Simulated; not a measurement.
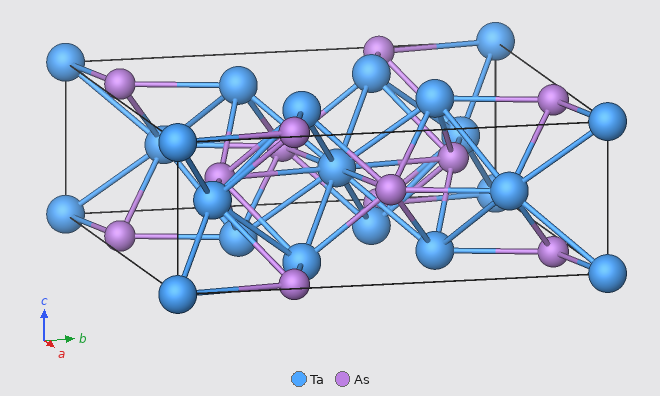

Ball-and-stick drawing of the structure, looking slightly off an axis. The box is the conventional unit cell; atoms on or close to its faces, edges and corners are drawn wherever they repeat. Cell: a = 9.89 Å, b = 9.89 Å, c = 3.44 Å, α = 90.00°, β = 90.00°, γ = 90.00°.

Starting structure: a structure as deposited in the Crystallography Open Database. Earlier steps of the study may have refined or changed the cell and positions. A calculation with the program used it as input.

> Notes on the structure:

The structure is one of Ta5As4. The space group is I4/m (No. 87); the lattice is body-centred tetragonal. It has 18 atoms to the cell (10 Ta, 8 As). Numbers of contacts at bonding distance: Ta 9 to 12 (mean 9.6) and As 6. Some metal-metal contacts may not be counted.

All computed values are from DFT PBE, scalar-relativistic, plane waves, PAW. Settings: a basis cut at 420 eV, k-points about 0.16 Å⁻¹ apart, Gaussian smearing of 0.1 eV, no spin polarisation.

> How large a gap does the method give, if there is one?

No gap: in this calculation bands cross the Fermi level.

> List the Bader charges.

Ta +0.45 to +0.88 e; As -0.99 e.

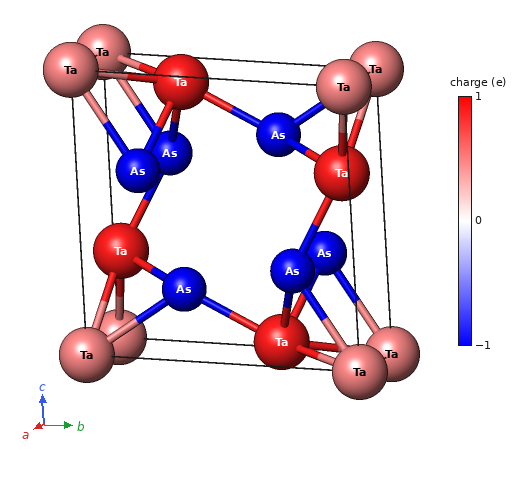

The atoms coloured by those charges. The run's cell of 9 atoms is drawn in a reduced setting, so axes and origin can differ from the first picture.

> Is this the optimised geometry for these settings?

Yes. All forces vanish to within 0.01 eV/Å. The pressure is 0.0 GPa, close to zero.

Cost: the PBE single point behind this (9 atoms in its input) took 3.9 min of wall time on 2 threads of Intel Xeon 6975P-C (Granite Rapids), with a peak memory of 3.5 GiB. The command was `dft run input.yaml --threads 2 --pin off --max-ram 5120MiB --backend cpu --events-out ev --progress --plain --runs-dir out`. The host was shared with other jobs. The program was a development build.
